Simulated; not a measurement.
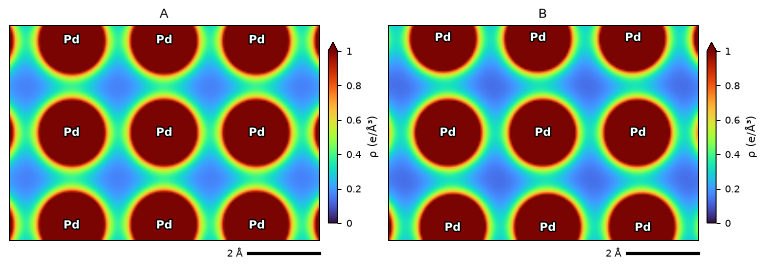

Pd. The valence electron density of two cells that differ in size and shape, on the (101) plane of each (indices in the axes of the calculation cell), at one length scale and on one colour scale; one has 12.6 and the other 14.0 Å³ an atom.

All numbers below come from an electronic-structure code, DFT r2SCAN, scalar-relativistic, plane waves, PAW.

In a PAW calculation such maps are meaningful between the atoms, not at the nuclei.

Which panel shows the smaller cell, and what does the compression change?

Answer. Panel A is the smaller cell, by 10 % in volume. From the larger cell to the smaller, the shortest Pd–Pd contact goes from 2.68 to 2.61 Å, and the density at its midpoint from 0.33 to 0.38 e/Å³; the pressure goes from 15 to 49 GPa.

Of two timed runs behind this (r2SCAN single point), the shorter needed 11 s of wall time and the longer 37 s, on one thread (processor not recorded). The program was a development build.
